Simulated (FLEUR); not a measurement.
**Energy of Sb along an even scaling of the cell**

System: Sb (I4/mmm, 1 atom in the cell).
Method: Kohn-Sham DFT of a periodic cell, LDA, all-electron, no spin polarisation (FLEUR MaX-R8.1 (later development tree)).

The 5 runs differ only in the geometry, by an even scaling of the cell at fixed fractional positions. The structure derives from a Materials Project entry.

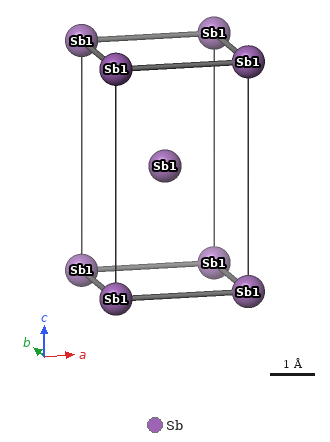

Figure 1. The structure of run 3 (ball-and-stick view of the cell 2 times as large as that of the calculation, set on its symmetry axes, seen slightly off an axis; atoms are numbered from 1 in the order of the input). An atom can appear more than once, as a periodic image.

### Input of run 3
```
<?xml version="1.0" encoding="UTF-8" standalone="no"?>
<fleurInput fleurInputVersion="0.39">
   <comment>
      Sb                                                                                                  
   </comment>
   <calculationSetup>
      <cutoffs Kmax="4.1" Gmax="12.7" GmaxXC="12.7" numbands="0"/>
      <scfLoop itmax="60" minDistance="0.00001" maxIterBroyd="15" imix="Anderson" alpha="0.05" precondParam="0.0" spinf="2.0" sdNocoIR="T"/>
      <coreElectrons ctail="T" frcor="F" kcrel="0" coretail_lmax="0"/>
      <xcFunctional name="vwn" relativisticCorrections="F"/>
      <magnetism jspins="1"/>
      <soc l_soc="F" theta="0.0" phi="0.0" spav="F"/>
      <expertModes spex="0" secvar="F"/>
      <geometryOptimization l_f="F" forcealpha="1.0" forcemix="BFGS" epsdisp="0.00001" epsforce="0.00001"/>
      <ldaU l_linMix="F" mixParam="0.05" spinf="1.0"/>
   </calculationSetup>
   <cell>
      <bzIntegration valenceElectrons="21.0" mode="hist" fermiSmearingEnergy="0.00183747">
         <kPointListSelection listName="default-1"/>
         <!-- k-points included here -->
         <xi:include xmlns:xi="http://www.w3.org/2001/XInclude" href="kpts.xml"> </xi:include>
      </bzIntegration>
      <!-- symmetry operations included here -->
      <xi:include xmlns:xi="http://www.w3.org/2001/XInclude" href="sym.xml"> </xi:include>
      <bulkLattice scale="1.0">
         <bravaisMatrix>
            <row-1>   -2.9792291704857377     2.9792291704857377     5.1248209019343527</row-1>
            <row-2>    2.9792291704857377    -2.9792291704857377     5.1248209019343527</row-2>
            <row-3>    2.9792291704857377     2.9792291704857377    -5.1248209019343527</row-3>
         </bravaisMatrix>
      </bulkLattice>
   </cell>
   <atomSpecies>
      <species name="Antimony (Sb)" element="Sb" atomicNumber="51">
         <mtSphere radius="2.66" gridPoints="879" logIncrement="0.015"/>
         <atomicCutoffs lmax="10" lnonsphr="10"/>
         <electronConfig flipSpins="F">
            <coreConfig>(1s1/2) (2s1/2) (2p1/2) (2p3/2) (3s1/2) (3p1/2) (3p3/2) (4s1/2) (3d3/2) (3d5/2)</coreConfig>
            <valenceConfig>(4p1/2) (4p3/2) (5s1/2) (4d3/2) (4d5/2) (5p1/2) (5p3/2)</valenceConfig>
            <stateOccupation state="(5p1/2)" spinUp="0.500000" spinDown="0.500000"/>
            <stateOccupation state="(5p3/2)" spinUp="1.000000" spinDown="1.000000"/>
         </electronConfig>
         <energyParameters s="5" p="5" d="5" f="4"/>
         <lo type="SCLO" l="1" n="4" eDeriv="0"/>
         <lo type="SCLO" l="1" n="4" eDeriv="1"/>
         <lo type="SCLO" l="2" n="4" eDeriv="0"/>
         <lo type="SCLO" l="2" n="4" eDeriv="1"/>
         <lo type="SCLO" l="0" n="5" eDeriv="2"/>
         <lo type="SCLO" l="3" n="4" eDeriv="2"/>
      </species>
   </atomSpecies>
   <atomGroups>
      <atomGroup species="Antimony (Sb)">
         <relPos label="                   1">.0000000000 .0000000000 .0000000000</relPos>
         <force calculate="T" relaxXYZ="TTT"/>
      </atomGroup>
   </atomGroups>
   <output dos="F" band="F" slice="F">
      <checks vchk="F" cdinf="F"/>
      <bandDOS minEnergy="-.5*Htr" maxEnergy="0.5*Htr" sigma="0.015" storeEVData="T"/>
      <vacuumDOS vacdos="F" integ="F" star="F" nstars="0" locx1="0.0" locy1="0.0" locx2="0.0" locy2="0.0" nstm="0" tworkf="0.0"/>
      <unfoldingBand unfoldBand="F" supercellX="1" supercellY="1" supercellZ="1"/>
      <plotting iplot="0" polar="F">
         <plot TwoD="T" vec1="  1.0  0.0  0.0" vec2="  0.0  1.0  0.0" vec3="  0.0  0.0  1.0" zero="  0.0  0.0  0.0" file="plot"/>
      </plotting>
      <chargeDensitySlicing numkpt="0" minEigenval="0.0" maxEigenval="0.0" nnne="0" pallst="F"/>
      <specialOutput eonly="F"/>
      <moessbauerParams electricFieldGradient="T" isomerShift="T" coreHyperfine="T" valenceHyperfine="T"/>
      <magneticCircularDichroism mcd="F" energyLo="-10.0" energyUp="0.0"/>
   </output>
  <!-- We include the file relax.xml here to enable relaxations (see documentation) -->
  <xi:include xmlns:xi="http://www.w3.org/2001/XInclude" href="relax.xml"> <xi:fallback/> </xi:include>
</fleurInput>
```

Lattice vectors (Å) and fractional positions of run 3:
```
  -1.576540    1.576540    2.711938
   1.576540   -1.576540    2.711938
   1.576540    1.576540   -2.711938
Sb  0.000000  0.000000  0.000000
```

Run 2 has the same physical settings and fractional positions; its lattice vectors (Å) are:
```
  -1.555233    1.555233    2.675286
   1.555233   -1.555233    2.675286
   1.555233    1.555233   -2.675286
```

### Results, with one run withheld

```csv
run,volume per atom (Å³),"free energy per atom, from the lowest run given (meV)"
1,25.344,0.00
2,25.883,?
3,26.962,4.53
4,28.040,28.45
5,28.580,45.35
```

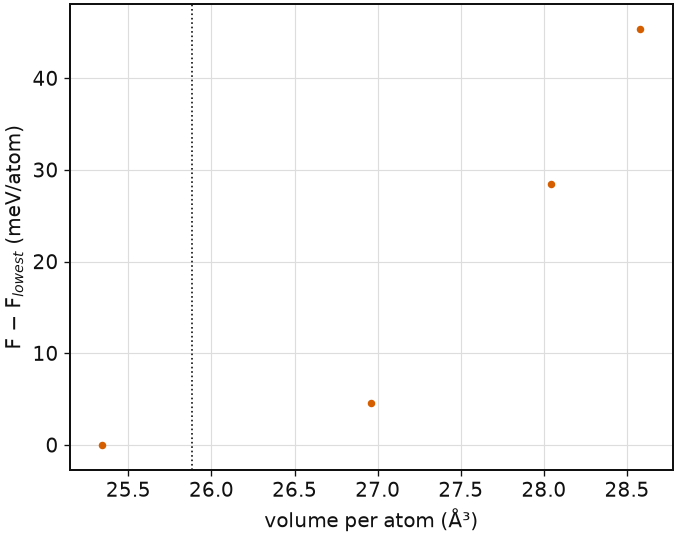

Figure 2. Free energy per atom of the runs given; the dotted line marks run 2.

Estimate the energy of run 2 from the others.

A quadratic polynomial in V^(−2/3) (the Birch–Murnaghan form), fitted to the 4 runs given, misses them by at most 0.06 meV per atom. With x = V^(−2/3) − 0.11061 Å⁻², it reads F = 8.2609 − 6695.3 x + 9.7025e+05 x² (meV per atom). At run 2 it gives −3.24 meV per atom, and the run itself gives −3.35. The fit has its minimum at 25.960 Å³ per atom, where V d²F/dV² gives 69.2 GPa. Cell shape and fractional positions are held, so this is the stiffness under even scaling; the relaxed bulk modulus wasn't computed.

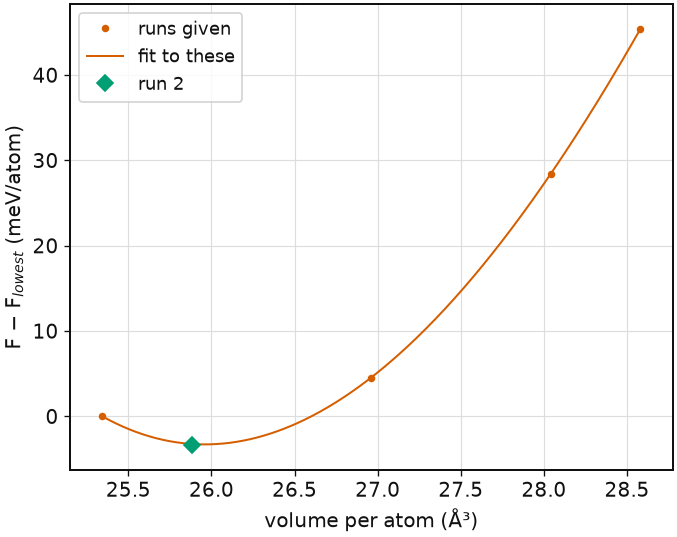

Figure 3. The fit and the withheld run.

### Output (run 2)
```
Welcome to FLEUR        (www.flapw.de)
      MaX-Release 8.1          (www.max-centre.eu)

 ========== k-point set info ==========
 Selected k-point list: default-1
 k-point list type: mesh
 12 x 12 x 12
 Number of k points: 163

 ------------Calculation Setup---------------------------
 Number of MPI-tasks      :            1
 Number of PE/node        :            1
 Number of OMP-threads    :            1
 Most efficient MPI parallelization for:
           1         163
 Additional eigenvalue parallelization possible
 Number of basis functions:          256
 Approximate size of matrices (H+S) per k-point:         0.001 GB
 --------------------------------------------------------

 Iteration:     1   Distance:       4.65515683 me/bohr^3

 Iteration:     2   Distance:       4.35514603 me/bohr^3

 Iteration:     3   Distance:       1.30214457 me/bohr^3

 Iteration:     4   Distance:       0.13736900 me/bohr^3

 Iteration:     5   Distance:       0.11990922 me/bohr^3

 Iteration:     6   Distance:       0.02006612 me/bohr^3

 Iteration:     7   Distance:       0.00316360 me/bohr^3

 Iteration:     8   Distance:       0.00140904 me/bohr^3

 Iteration:     9   Distance:       0.00015412 me/bohr^3

 Iteration:    10   Distance:       0.00009243 me/bohr^3

 Iteration:    11   Distance:       0.00000904 me/bohr^3

 ********************************************************************
 Run finished successfully
 Stop message:
   all done
 ********************************************************************
```

Wall time of the runs: LDA equation of state (4 runs), 37 to 42 s each; LDA band structure, 42 s. They ran on one thread of Arm Neoverse V2. Launch command of the longest: `inpgen -f crystal.txt -profile fastHighL; fleur_MPI`. Each time covers all that its run computed. The hosts were shared, so the times are rough.
